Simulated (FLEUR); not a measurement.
# Energy of Hf along an even scaling of the cell

System: Hf (2 atoms in the cell).
Method: Kohn-Sham DFT of a periodic cell, PBE, all-electron, no spin polarisation (FLEUR MaX-R8.1 (later development tree)).

The 7 runs differ only in the geometry, by an even scaling of the cell at fixed fractional positions. The structure derives from an entry of the Crystallography Open Database.

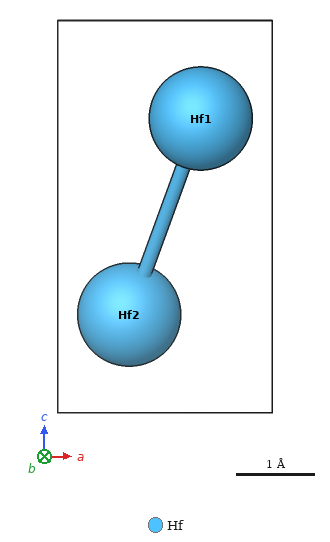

Figure 1. The structure of run 4 (ball-and-stick view of the cell of the calculation, along the b axis; atoms are numbered from 1 in the order of the input).

### Input of run 4
```
<?xml version="1.0" encoding="UTF-8" standalone="no"?>
<fleurInput fleurInputVersion="0.39">
   <comment>
      Hf                                                                                                  
   </comment>
   <calculationSetup>
      <cutoffs Kmax="3.8" Gmax="11.8" GmaxXC="11.8" numbands="0"/>
      <scfLoop itmax="60" minDistance="0.00001" maxIterBroyd="15" imix="Anderson" alpha="0.05" precondParam="0.0" spinf="2.0" sdNocoIR="T"/>
      <coreElectrons ctail="T" frcor="F" kcrel="0" coretail_lmax="0"/>
      <xcFunctional name="pbe" relativisticCorrections="F"/>
      <magnetism jspins="1"/>
      <soc l_soc="F" theta="0.0" phi="0.0" spav="F"/>
      <expertModes spex="0" secvar="F"/>
      <geometryOptimization l_f="T" forcealpha="1.0" forcemix="BFGS" epsdisp="0.0005" epsforce="0.0002"/>
      <ldaU l_linMix="F" mixParam="0.05" spinf="1.0"/>
   </calculationSetup>
   <cell>
      <bzIntegration valenceElectrons="52.0" mode="hist" fermiSmearingEnergy="0.00183747">
         <kPointListSelection listName="default-1"/>
         <!-- k-points included here -->
         <xi:include xmlns:xi="http://www.w3.org/2001/XInclude" href="kpts.xml"> </xi:include>
      </bzIntegration>
      <!-- symmetry operations included here -->
      <xi:include xmlns:xi="http://www.w3.org/2001/XInclude" href="sym.xml"> </xi:include>
      <bulkLattice scale="1.0">
         <bravaisMatrix>
            <row-1>    6.0408875025088191     0.0000000000000000     0.0000000000000000</row-1>
            <row-2>   -3.0204437512544096     5.2315620386186819     0.0000000000000000</row-2>
            <row-3>    0.0000000000000000     0.0000000000000000     9.5578567930018803</row-3>
         </bravaisMatrix>
      </bulkLattice>
   </cell>
   <atomSpecies>
      <species name="Hafnium (Hf)" element="Hf" atomicNumber="72">
         <mtSphere radius="2.66" gridPoints="879" logIncrement="0.015"/>
         <atomicCutoffs lmax="11" lnonsphr="8"/>
         <electronConfig flipSpins="F">
            <coreConfig>(1s1/2) (2s1/2) (2p1/2) (2p3/2) (3s1/2) (3p1/2) (3p3/2) (4s1/2) (3d3/2) (3d5/2) (4p1/2) (4p3/2) (4d3/2) (4d5/2)</coreConfig>
            <valenceConfig>(5s1/2) (5p1/2) (5p3/2) (6s1/2) (4f5/2) (4f7/2) (5d3/2) (5d5/2)</valenceConfig>
            <stateOccupation state="(5d3/2)" spinUp="0.400000" spinDown="0.400000"/>
            <stateOccupation state="(5d5/2)" spinUp="0.600000" spinDown="0.600000"/>
         </electronConfig>
         <energyParameters s="6" p="6" d="5" f="4"/>
         <lo type="SCLO" l="0" n="5" eDeriv="0"/>
         <lo type="SCLO" l="1" n="5" eDeriv="0"/>
         <lo type="SCLO" l="2" n="5" eDeriv="2"/>
         <lo type="SCLO" l="3" n="4" eDeriv="2"/>
      </species>
   </atomSpecies>
   <atomGroups>
      <atomGroup species="Hafnium (Hf)">
         <relPos label="                   1">-1.000/3.000 1.000/3.000 -1.000/4.000</relPos>
         <relPos label="                   2">1.000/3.000 -1.000/3.000 1.000/4.000</relPos>
         <force calculate="T" relaxXYZ="TTT"/>
      </atomGroup>
   </atomGroups>
   <output dos="F" band="F" slice="F">
      <checks vchk="F" cdinf="F"/>
      <bandDOS minEnergy="-.5*Htr" maxEnergy="0.5*Htr" sigma="0.015" storeEVData="T"/>
      <vacuumDOS vacdos="F" integ="F" star="F" nstars="0" locx1="0.0" locy1="0.0" locx2="0.0" locy2="0.0" nstm="0" tworkf="0.0"/>
      <unfoldingBand unfoldBand="F" supercellX="1" supercellY="1" supercellZ="1"/>
      <plotting iplot="0" polar="F">
         <plot TwoD="T" vec1="  1.0  0.0  0.0" vec2="  0.0  1.0  0.0" vec3="  0.0  0.0  1.0" zero="  0.0  0.0  0.0" file="plot"/>
      </plotting>
      <chargeDensitySlicing numkpt="0" minEigenval="0.0" maxEigenval="0.0" nnne="0" pallst="F"/>
      <specialOutput eonly="F"/>
      <moessbauerParams electricFieldGradient="T" isomerShift="T" coreHyperfine="T" valenceHyperfine="T"/>
      <magneticCircularDichroism mcd="F" energyLo="-10.0" energyUp="0.0"/>
   </output>
  <!-- We include the file relax.xml here to enable relaxations (see documentation) -->
  <xi:include xmlns:xi="http://www.w3.org/2001/XInclude" href="relax.xml"> <xi:fallback/> </xi:include>
</fleurInput>
```

Command:
```bash
inpgen -f crystal.txt -profile fastHighL; fleur_MPI
```

Lattice vectors (Å) and fractional positions of run 4:
```
   3.196700    0.000000    0.000000
  -1.598350    2.768423    0.000000
   0.000000    0.000000    5.057800
Hf  0.666667  0.333333  0.750000
Hf  0.333333  0.666667  0.250000
```

Run 3 has the same physical settings and fractional positions; its lattice vectors (Å) are:
```
   3.175245    0.000000    0.000000
  -1.587622    2.749843    0.000000
   0.000000    0.000000    5.023854
```

### Results, with one run withheld

```tsv
run	volume per atom (Å³)	free energy per atom, from the lowest run given (meV)
1	21.037	35.03
2	21.485	16.29
3	21.933	?
4	22.380	0.00
5	22.828	1.38
6	23.276	8.25
7	23.723	20.10
```

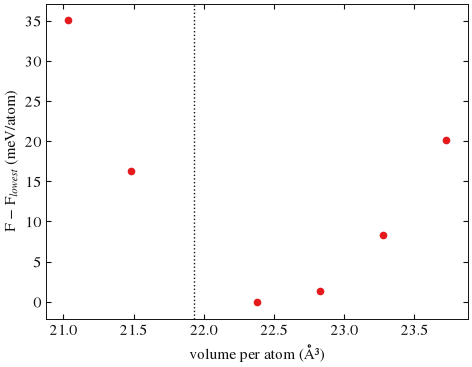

Figure 2. Free energy per atom of the runs given; the dotted line marks run 3.

Estimate the energy of run 3 from the others.

A cubic polynomial in V^(−2/3) (the Birch–Murnaghan form), fitted to the 6 runs given, misses them by at most 0.05 meV per atom. With x = V^(−2/3) − 0.12577 Å⁻², it reads F = −0.07263 + 655.38 x + 1.0685e+06 x² − 1.4271e+06 x³ (meV per atom). At run 3 it gives 4.81 meV per atom, and the run itself gives 4.87. The fit has its minimum at 22.502 Å³ per atom, where V d²F/dV² gives 107 GPa. Cell shape and fractional positions are held, so this is the stiffness under even scaling; the relaxed bulk modulus wasn't computed.

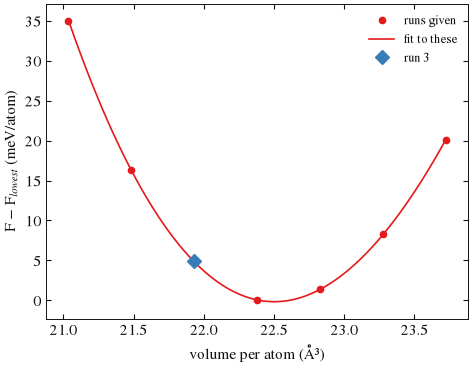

Figure 3. The fit and the withheld run.

### Output (run 3)
```
Welcome to FLEUR        (www.flapw.de)
      MaX-Release 8.1          (www.max-centre.eu)

 ========== k-point set info ==========
 Selected k-point list: default-1
 k-point list type: mesh
 10 x 10 x 5
 Number of k points: 42

 ------------Calculation Setup---------------------------
 Number of MPI-tasks      :            1
 Number of PE/node        :            1
 Number of OMP-threads    :            1
 Most efficient MPI parallelization for:
           1           2           3           6           7          14          21          42
 Additional eigenvalue parallelization possible
 Number of basis functions:          344
 Approximate size of matrices (H+S) per k-point:         0.002 GB
 --------------------------------------------------------

 Iteration:     1   Distance:       8.97765990 me/bohr^3

 Iteration:     2   Distance:       8.07333034 me/bohr^3

 Iteration:     3   Distance:       4.51160814 me/bohr^3

 Iteration:     4   Distance:       1.03037908 me/bohr^3

 Iteration:     5   Distance:       0.84948566 me/bohr^3

 Iteration:     6   Distance:       0.26510501 me/bohr^3

 Iteration:     7   Distance:       0.22622501 me/bohr^3

 Iteration:     8   Distance:       0.02386389 me/bohr^3

 Iteration:     9   Distance:       0.01477790 me/bohr^3

 Iteration:    10   Distance:       0.00493321 me/bohr^3

 Iteration:    11   Distance:       0.00094928 me/bohr^3

 Iteration:    12   Distance:       0.00073531 me/bohr^3

 Iteration:    13   Distance:       0.00003020 me/bohr^3

 Iteration:    14   Distance:       0.00000653 me/bohr^3

 ********************************************************************
 Run finished successfully
 Stop message:
   all done
 ********************************************************************
```

Notes: Spin–orbit coupling is left out, which matters for Hf.

Wall times with 2 atoms in the input: PBE equation of state (6 runs), 23 to 29 s each; PBE single point, 54 s. They ran on one thread of Arm Neoverse V2. Each time covers all that its run computed. The hosts were shared with other jobs, which can slow a run.
